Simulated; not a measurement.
# WN2 (101): surface energy and levels, part 2 of 3

Aim: for WN2, cut the (101) surface, relax it and get its surface energy and levels.

DFT PBE, scalar-relativistic, plane waves, PAW. Earlier steps stand in the parts before.

### Step 4. Single point on the unrelaxed (101) slab

A dipole layer in the vacuum cancels the field that periodic copies would set up if the slab's two faces differ.

The input, input.yaml:

```yaml
crystal:
  lattice:
    - [3.0178039253, 0.0, 0.0]
    - [-1.5089019626, 5.7837040115, 0.0]
    - [0.0, 0.0, 26.7439458249]
  atoms:
    - { symbol: "N", position: [0.9338284896, 0.8676569792, 0.2804373016] }
    - { symbol: W, position: [0.5340314092, 0.0680628183, 0.3067840984] }
    - { symbol: "N", position: [0.1342343288, 0.2684686575, 0.3331308953] }
    - { symbol: "N", position: [0.4678598987, 0.9357197975, 0.3770452523] }
    - { symbol: W, position: [0.0680628183, 0.1361256367, 0.4033920492] }
    - { symbol: "N", position: [0.6682657379, 0.3365314758, 0.4297388461] }
    - { symbol: "N", position: [0.0018913079, 0.0037826158, 0.4736532031] }
    - { symbol: W, position: [0.6020942275, 0.204188455, 0.5] }
    - { symbol: "N", position: [0.2022971471, 0.4045942942, 0.5263467969] }
    - { symbol: "N", position: [0.5359227171, 0.0718454342, 0.5702611539] }
    - { symbol: W, position: [0.1361256367, 0.2722512733, 0.5966079508] }
    - { symbol: "N", position: [0.7363285563, 0.4726571125, 0.6229547477] }
    - { symbol: "N", position: [0.0699541262, 0.1399082525, 0.6668691047] }
    - { symbol: W, position: [0.6701570458, 0.3403140917, 0.6932159016] }
    - { symbol: "N", position: [0.2703599654, 0.5407199308, 0.7195626984] }
basis:
  ecutwfc: 420
kpoints:
  mp_grid: { grid: [12, 6, 1] }
hamiltonian:
  xc: pbe
scf:
  occupations: { method: gaussian, width: 0.05 }
output:
  forces: true
  eigenvalues: true
  write_density: true
  write_potential: true
  elf: true
  volumetric_format: npy
efield:
  axis: 3
  dipole_correction: true
  ramp_width: 0.04
```

Command:

```sh
$ dft run input.yaml --threads 4 --pin off --max-ram 9216MiB --backend cpu --events-out ev --progress --plain --runs-dir out
```

Standard output:

```text
Warning: crystal.symmetry: narrowed to the stabiliser of the k-point mesh — unitary ops 2 → 1; excluded 1 operation that carries a point of the 12×6×1 mesh (shift [0, 0, 0]) off the mesh (the run samples exactly the mesh kpoints.mp_grid names, as under crystal.symmetry.detect: false, and its converged state has the mesh's symmetry, not the crystal's; ε∞, the Born charges and the force constants of a linear response (`dielectric:` by the response, `phonons.method: dfpt`) are averaged over those of the crystal's operations that the state keeps within a tolerance, where `mesh_tensors`, `unaveraged_element` or `gamma_mean_max_change_ev_ang2` stands beside them; a row that `dielectric.field_direction` solves alone is averaged likewise, with nothing beside; a Γ-centred mesh of equal divisions is mapped onto itself by every operation and keeps the whole group, as does a half-shifted one under kpoints.further_shifts: images)
Warning: RAYON_NUM_THREADS=4 ignored (pool sized by the plan → 4); use --threads N
Engine: dft, aarch64-unknown-linux-gnu
Pseudopotentials: kind: paw
Pseudopotential: N, paw, valence charge 5, recommended cutoff 420 eV (normal), N.paw
Pseudopotential: W, paw, valence charge 14, recommended cutoff 420 eV (normal), W.paw
Functional definition: PBE
  parameter kappa = 0.804
  parameter beta = 0.06672455060314922
  exchange = pbe_x(kappa = kappa, mu = beta*pi^2/3)
  correlation = pbe_c(beta = beta)
Crystal: 15 atoms, lattice volume = 466.791 Å³
Basis set: ecut = 420 eV, 8999 PW (Γ), exchange–correlation on 48×80×360 points (8 copies of the dense FFT grid, shifted against one another)
Bands: 75, of which v1, the nominal top of the filled ones, is band 60 counted from 1 (59 counted from 0)
Symmetry: 1 space group operations
k-points: 38 of 72 (time reversal used)
Non-local potential: N, projectors of the file, l = 0: 2, l = 1: 2, l = 2: 1
Non-local potential: W, projectors of the file, l = 0: 3, l = 1: 2, l = 2: 2, l = 3: 1
PAW form: soft (Blöchl's): semilocal exchange-correlation on the pseudo side does not see the compensation charge
PAW one-centre angular grid: N, 110 points (default); XC on 64 Gauss nodes
PAW one-centre angular grid: W, 590 points (default); XC on 64 Gauss nodes
Initial density: superposition of atomic densities (neutral atoms: chi_scale 0, normalization atom), corrected by the library's trained network
Initial wavefunctions: pseudopotential atomic-orbital guess
Functional: x = pbe(κ = 0.804, μ = 0.2195149727645171), c = pbe(β = 0.06672455060314922)
SCF iter   1: F=—  HF=-55759.356882 eV  |F-HF|=—  |Δ(HF+E_count)|=         —  Δρ=9.77e-3  dr2=1.37e0  ethr=1.77e-3  p=0.000 e·Å  D=1.21e-13 V/Å  ΔV_dip=-0.00 eV  dr2_dipole=6.28e-8  V_vac-E_F(+/−)=5.17/5.17 eV  ⟨swp⟩=6.9  Hψ=12268  notcnv=0  defer=6
efield: sawtooth ramp at fractional position 0.9800 (placed from the atoms, in the widest stretch of the axis that holds none; the zero of the levels goes with the place), width 0.0400; the density the first Hamiltonian is built on has a dipole p = 0.000 e·Å; the dipole correction subtracts the counter field D = 1.21e-13 V/Å, which shifts the + side's vacuum level by -0.00 eV against the − side's; the planar-averaged density in the ramp window peaks in size at 1.2e-5 e/Å³
preconditioner: auto → Resta (q_TF=auto, 2.176 Å⁻¹)  ε∞=4.5  [insulator: Δε(μ)=0.545 eV  Ē_g=8.191 eV  σ=0.050 eV  W_gap=1.00  n_scr=66 (ndim 8)  ℏωp=15.4 eV  f_vac=0.556  D(μ)=0.00/eV (n_scr^D=0)  ε∞_Penn≈4.5  vacuum switching on, ρ_ref=4.9e-3 e/Å³]
SCF iter   2: F=—  HF=-55759.375689 eV  |F-HF|=—  |Δ(HF+E_count)|=   1.88e-2  Δρ=1.23e-2  dr2=2.26e0  ethr=1.14e-3  p=-0.000 e·Å  D=-1.94e-5 V/Å  ΔV_dip=0.00 eV  dr2_dipole=5.77e-7  V_vac-E_F(+/−)=5.62/5.62 eV  ⟨swp⟩=2.2  Hψ=4714  notcnv=0  defer=370
SCF iter   3: F=—  HF=-55759.219032 eV  |F-HF|=—  |Δ(HF+E_count)|=   1.57e-1  Δρ=3.48e-3  dr2=4.03e-2  ethr=1.14e-3  p=0.000 e·Å  D=4.22e-6 V/Å  ΔV_dip=-0.00 eV  dr2_dipole=3.68e-9  V_vac-E_F(+/−)=5.47/5.47 eV  ⟨swp⟩=1.9  Hψ=3184  notcnv=0  defer=362
SCF iter   4: F=—  HF=-55759.217156 eV  |F-HF|=—  |Δ(HF+E_count)|=   1.88e-3  Δρ=1.70e-3  dr2=1.92e-2  ethr=3.36e-5  p=-0.000 e·Å  D=-1.11e-5 V/Å  ΔV_dip=0.00 eV  dr2_dipole=1.45e-7  V_vac-E_F(+/−)=5.52/5.51 eV  ⟨swp⟩=2.1  Hψ=4573  notcnv=0  defer=373
SCF iter   5: F=—  HF=-55759.215788 eV  |F-HF|=—  |Δ(HF+E_count)|=   1.37e-3  Δρ=7.06e-4  dr2=4.40e-3  ethr=1.60e-5  p=0.000 e·Å  D=2.43e-5 V/Å  ΔV_dip=-0.00 eV  dr2_dipole=4.82e-7  V_vac-E_F(+/−)=5.55/5.55 eV  ⟨swp⟩=2.0  Hψ=3436  notcnv=0  defer=373
SCF iter   6: F=—  HF=-55759.215600 eV  |F-HF|=—  |Δ(HF+E_count)|=   1.88e-4  Δρ=3.33e-4  dr2=8.94e-4  ethr=3.67e-6  p=-0.000 e·Å  D=-5.54e-5 V/Å  ΔV_dip=0.00 eV  dr2_dipole=2.38e-6  V_vac-E_F(+/−)=5.55/5.55 eV  ⟨swp⟩=2.0  Hψ=3658  notcnv=0  defer=373
SCF iter   7: F=—  HF=-55759.215590 eV  |F-HF|=—  |Δ(HF+E_count)|=   9.98e-6  Δρ=1.58e-4  dr2=4.96e-4  ethr=7.45e-7  p=0.000 e·Å  D=1.02e-4 V/Å  ΔV_dip=-0.00 eV  dr2_dipole=8.09e-6  V_vac-E_F(+/−)=5.54/5.55 eV  ⟨swp⟩=2.0  Hψ=3694  notcnv=0  defer=373
SCF iter   8: F=—  HF=-55759.215571 eV  |F-HF|=—  |Δ(HF+E_count)|=   1.86e-5  Δρ=8.04e-5  dr2=1.31e-4  ethr=4.14e-7  p=-0.001 e·Å  D=-2.68e-4 V/Å  ΔV_dip=0.01 eV  dr2_dipole=5.41e-5  V_vac-E_F(+/−)=5.55/5.54 eV  ⟨swp⟩=2.0  Hψ=3027  notcnv=0  defer=373
SCF iter   9: F=—  HF=-55759.215558 eV  |F-HF|=—  |Δ(HF+E_count)|=   1.30e-5  Δρ=4.13e-5  dr2=2.19e-5  ethr=1.09e-7  p=0.000 e·Å  D=1.17e-4 V/Å  ΔV_dip=-0.00 eV  dr2_dipole=1.04e-5  V_vac-E_F(+/−)=5.55/5.55 eV  ⟨swp⟩=2.0  Hψ=3304  notcnv=0  defer=373
SCF iter  10: F=—  HF=-55759.215268 eV  |F-HF|=—  |Δ(HF+E_count)|=   2.91e-4  Δρ=2.24e-5  dr2=2.20e-6  ethr=1.82e-8  p=-0.000 e·Å  D=-1.49e-6 V/Å  ΔV_dip=0.00 eV  dr2_dipole=4.50e-9  V_vac-E_F(+/−)=5.55/5.55 eV  ⟨swp⟩=2.0  Hψ=3835  notcnv=0  defer=373
SCF iter  11: F=—  HF=-55759.215268 eV  |F-HF|=—  |Δ(HF+E_count)|=   2.27e-7  Δρ=1.28e-5  dr2=1.15e-6  ethr=1.83e-9  p=0.000 e·Å  D=8.26e-6 V/Å  ΔV_dip=-0.00 eV  dr2_dipole=5.49e-8  V_vac-E_F(+/−)=5.55/5.55 eV  ⟨swp⟩=2.0  Hψ=3706  notcnv=0  defer=373
SCF iter  12: F=—  HF=-55759.215268 eV  |F-HF|=—  |Δ(HF+E_count)|=   1.81e-7  Δρ=5.04e-6  dr2=1.72e-7  ethr=9.60e-10  p=0.000 e·Å  D=1.01e-6 V/Å  ΔV_dip=-0.00 eV  dr2_dipole=5.43e-10  V_vac-E_F(+/−)=5.55/5.55 eV  ⟨swp⟩=2.0  Hψ=3402  notcnv=0  defer=373
SCF iter  13: F=-55759.215268 eV  HF=-55759.215268 eV  |F-HF|=2.43e-8  |Δ(HF+E_count)|=   3.09e-9  Δρ=2.55e-6  dr2=4.66e-8  ethr=8.33e-11  p=-0.000 e·Å  D=-5.02e-7 V/Å  ΔV_dip=0.00 eV  dr2_dipole=9.31e-11  V_vac-E_F(+/−)=5.55/5.55 eV  ⟨swp⟩=18.6  Hψ=25631  notcnv=0
SCF 1 converged in 13 iterations: F = -55759.215268 eV  dr2 = 4.66e-8
WARN: The output density's exchange-correlation potential varies sharply where the density is thin. Do not read a vacuum level from v_tot or v_xc, or from such a field of the output density. On a cell that repeats whose density bears no net charge and no dipole along the vacuum's axis use v_es (v_loc + v_h of the components); under efield.dipole_correction with no amplitude use v_es + v_field, which holds any external_charges[].barrier, or the levels of the report's work_function block, which leave it out; under a non-zero efield.amplitude the vacuum is tilted and has no level; on a cell that repeats and bears such a dipole with no correction it is tilted too, and efield.dipole_correction with no amplitude gives each side of its ramp a level where efield: is served; in a cell that repeats whose density bears a net charge (total_charge, or a fill off its count) it is curved and has none; of a slab under crystal.periodic whose density bears no net charge use v_es, which has a level on each side, short of where the two are joined; of another it falls or rises all the way out and has none; of a slab beside external_charges read slab_vacuum_level instead, which it has where they leave it neutral. The grid or the basis barely resolves most such structure, and the values can differ between equally converged runs; as a rule a tighter scf.convergence.dr2_threshold does not remove it. Where the density itself ripples (under the LDA too) a higher basis.ecutwfc lessens it. The files hold the spikes' plane waves up to the density's cutoff. Files: v_tot_of_output_density and the like, and their columns of v_z.tsv (output.write_potential); v_xc_of_output_density and the like, and their columns of v_comp_z.tsv (output.write_potential_components). Measured: with its Gaussian average of σ = 0.25 Å subtracted twice, the exchange-correlation potential is over 0.1 eV at 198 of the grid points where the equally averaged density (valence and model cores) is under 1e-3 e/Å³, and 0.288 eV at the most among them, at an averaged density of 9.5e-4 e/Å³. The input density's (outcome.potential() and, of a run that writes arrays, v_tot and v_xc) is over 0.1 eV, so measured, at 186 points of its own thin density, 0.289 eV at the most. See output.write_potential in the manual, Limitations
SCF converged after 13 iterations
Free energy (F): -55759.215268 eV
Harris-Foulkes:  -55759.215268 eV  (|F-HF|=2.43e-8)
Internal energy: -55759.215268 eV  (E = F + TS)
E sigma→0 (E₀):  -55759.215268 eV
Fermi energy:    1.229375 eV
Dipole field:    D = 0.000008 V/Å  (p = 0.000021 e·Å, saw-weighted, corrected)
Work function:   Φ+ = 5.5469 eV   Φ− = 5.5471 eV
Levels:          The Fermi level and band energies are counted from a zero that moves with the ramp; work functions are not
--- Per-component energies (eV) ---
  E_band       = -2291.247860
  E_kinetic    = 3512.976330
  E_local      = -102313.351492  (includes V_loc(G=0)·N_el)
  E_nonlocal   = 451.182898
  E_hartree    = 49398.761861
  E_xc         = -1919.785378
  E_vxc        = -1935.431531  (∫ρ·V_xc dr)
  E_paw        = -44075.300301  (= ΣΔE_a)
  E_vpaw       = -804.116186  (= ΣTr[D̂ρ^β])
  E_aug_tail   = 0.000501  (compensation charges beyond the density's cutoff)
  E_efield     = 0.000000  (sawtooth field / dipole correction)
  E_vefield    = 0.000000  (∫n·V_field dr)
  E_ewald      = 39186.300313
  E_smearing   = -0.000000  (= −TS)
  E_closure    = 0.000000  (closes the sum)
  Σ components = -55759.215268   (vs F -55759.215268, Δ=0.00e0)
--- Forces (eV/Å), atoms counted from 1 ---
  atom   1  N      0.00000578     2.97482096     0.68817818
  atom   2  W     -0.00000131    -4.71228530     0.92849854
  atom   3  N      0.00000118     0.70399908     0.27788730
  atom   4  N      0.00000113    -0.04531210    -1.88348092
  atom   5  W     -0.00000007     1.10902843     0.20258713
  atom   6  N      0.00000015    -0.01593002     0.07521621
  atom   7  N     -0.00000102    -0.02469543    -0.19351539
  atom   8  W      0.00000001     0.00000476     0.00004809
  atom   9  N      0.00000097     0.02469953     0.19345605
  atom  10  N     -0.00000013     0.01592396    -0.07526853
  atom  11  W      0.00000005    -1.10901690    -0.20253997
  atom  12  N     -0.00000116     0.04531079     1.88346295
  atom  13  N     -0.00000127    -0.70398435    -0.27788168
  atom  14  W      0.00000129     4.71233887    -0.92849209
  atom  15  N     -0.00000577    -2.97484485    -0.68819289
  max |Σ_I F_I| component: 5.74e-5 eV/Å
--- Band table (eV; the first three rows and the last of 38) ---
  k-point 0: bands = ["-74.2593", "-74.2022", "-74.1991", "-73.9359", "-73.9358", "-38.8094", "-38.6140", "-38.4330", "-38.4122", "-38.3822", "-38.3557", "-38.3312", "-38.3123", "-38.2765", "-38.2601", "-38.2302", "-38.0286", "-38.0239", "-37.9243", "-37.9242", "-15.1885", "-14.6541", "-13.9751", "-13.7327", "-13.6125", "-12.5604", "-12.4007", "-12.1093", "-11.2340", "-11.1943", "-5.8184", "-5.1223", "-4.9361", "-4.7888", "-4.7127", "-4.4207", "-4.3551", "-4.3239", "-4.1921", "-3.9191", "-3.5485", "-3.5130", "-3.3586", "-3.0095", "-2.7309", "-2.3862", "-2.3828", "-1.2572", "-0.9197", "-0.8421", "-0.8247", "-0.7881", "-0.3418", "0.1511", "0.2866", "0.3198", "0.3329", "0.4640", "0.8086", "0.8751", "1.5477", "1.6466", "2.1087", "2.1840", "2.3121", "2.5115", "2.5186", "2.9635", "3.3486", "3.3684", "3.6717", "3.6859", "3.8492", "4.2433", "4.3197"]
  k-point 1: bands = ["-74.2593", "-74.2022", "-74.1991", "-73.9359", "-73.9358", "-38.8094", "-38.6140", "-38.4330", "-38.4122", "-38.3822", "-38.3557", "-38.3312", "-38.3123", "-38.2765", "-38.2601", "-38.2302", "-38.0286", "-38.0239", "-37.9243", "-37.9242", "-15.1837", "-14.6494", "-13.9716", "-13.7301", "-13.6102", "-12.5675", "-12.4042", "-12.1200", "-11.2411", "-11.2016", "-5.8270", "-5.1303", "-4.9386", "-4.7883", "-4.6588", "-4.4220", "-4.3544", "-4.3215", "-4.1482", "-3.9177", "-3.5470", "-3.5114", "-3.3446", "-3.0053", "-2.6980", "-2.3756", "-2.3560", "-1.2599", "-0.9214", "-0.8712", "-0.8273", "-0.8127", "-0.3436", "0.1288", "0.1915", "0.2898", "0.3311", "0.4422", "0.8057", "0.8539", "1.5159", "1.6456", "2.0728", "2.1670", "2.3110", "2.5074", "2.5244", "2.9622", "3.3475", "3.3668", "3.6465", "3.6620", "3.8382", "4.2130", "4.3692"]
  k-point 2: bands = ["-74.2593", "-74.2022", "-74.1991", "-73.9359", "-73.9358", "-38.8094", "-38.6140", "-38.4330", "-38.4122", "-38.3822", "-38.3557", "-38.3312", "-38.3123", "-38.2765", "-38.2601", "-38.2302", "-38.0286", "-38.0239", "-37.9243", "-37.9242", "-15.1742", "-14.6401", "-13.9645", "-13.7248", "-13.6057", "-12.5817", "-12.4113", "-12.1414", "-11.2552", "-11.2162", "-5.8440", "-5.1433", "-4.9471", "-4.7875", "-4.5403", "-4.4324", "-4.3531", "-4.3210", "-4.0455", "-3.9147", "-3.5440", "-3.5082", "-3.3160", "-3.0023", "-2.6315", "-2.3324", "-2.3129", "-1.2714", "-0.9394", "-0.9248", "-0.8767", "-0.8328", "-0.3473", "-0.0626", "0.1700", "0.2201", "0.3274", "0.4044", "0.7996", "0.8114", "1.4647", "1.6435", "2.0197", "2.1200", "2.3087", "2.5094", "2.5285", "2.9596", "3.3456", "3.3634", "3.5942", "3.6145", "3.8154", "4.1787", "4.4439"]
  k-point 37: bands = ["-74.2374", "-74.1829", "-74.1829", "-73.9177", "-73.9177", "-38.8513", "-38.8428", "-38.7738", "-38.5481", "-38.4946", "-38.4702", "-38.3395", "-38.2997", "-38.2930", "-38.2930", "-38.2857", "-38.2656", "-38.2618", "-37.9738", "-37.9736", "-13.8160", "-13.7774", "-13.5176", "-13.3524", "-12.9772", "-12.7096", "-12.2783", "-12.2020", "-11.1416", "-11.1294", "-5.9374", "-5.8666", "-5.2595", "-5.1658", "-4.4814", "-4.2126", "-3.9214", "-3.8186", "-3.6639", "-3.5782", "-2.5623", "-2.5060", "-2.5053", "-2.4324", "-2.3448", "-2.0972", "-1.9129", "-1.9037", "-1.7528", "-1.4086", "-1.2408", "-0.5617", "-0.5002", "-0.3891", "-0.3517", "-0.0505", "-0.0014", "0.0776", "0.1443", "0.2941", "1.7422", "1.8622", "2.2375", "2.3581", "2.4773", "3.0292", "3.2111", "3.3428", "3.4213", "3.4398", "3.7519", "3.9123", "3.9508", "4.1212", "4.1726"]
```

Run time: 62 s. Hardware: 4 threads of Arm Neoverse V1, shared host; peak memory 1.5 GiB.

This gives gap on the mesh 0.43 eV (a mesh can miss band crossings, so it may be none).

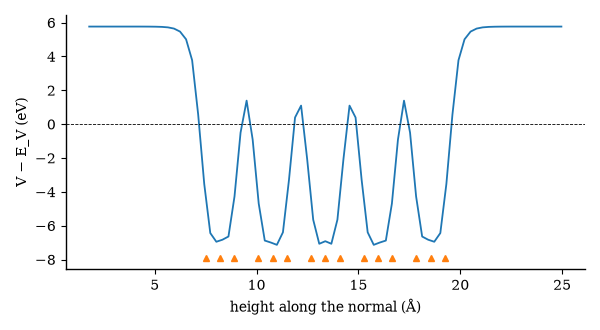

Plane-averaged electrostatic potential energy of an electron across the slab, counted from the valence-band top; triangles mark the atomic planes. The flat parts are the vacuum levels.

The maps below are laid out on this run's own conventional cell (a, b, c = 11.567, 3.018, 26.744 Å).

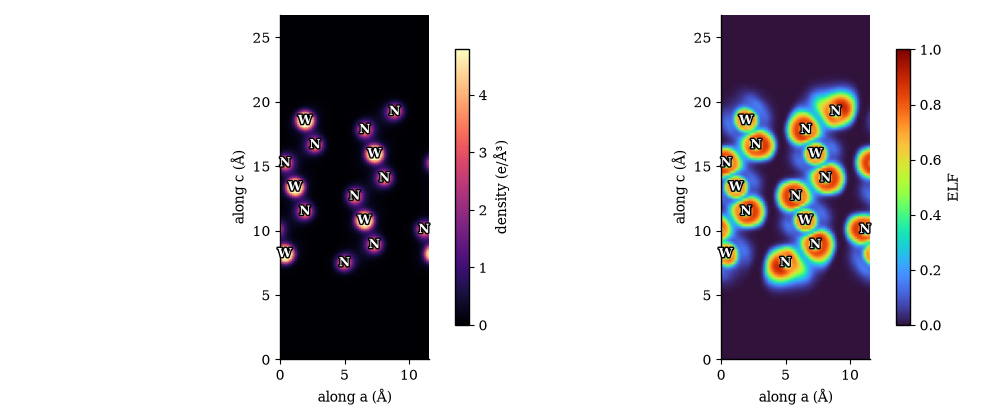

Density (left) and ELF (right) in a lattice plane of the grid's cell (edges 11.57 and 26.74 Å, at 0.500 of the third edge), which holds N and W. Only atoms in the plane are labelled; the density scale stops at 4.79 e/Å³. Both are smooth fields of the valence electrons: close to the nuclei they are not physical.

Maxima of ELF outside the ion cores: 0.90 beside N, off the lines to its neighbours, 0.7 Å from N.

(Part 2 of 3 ends here.)
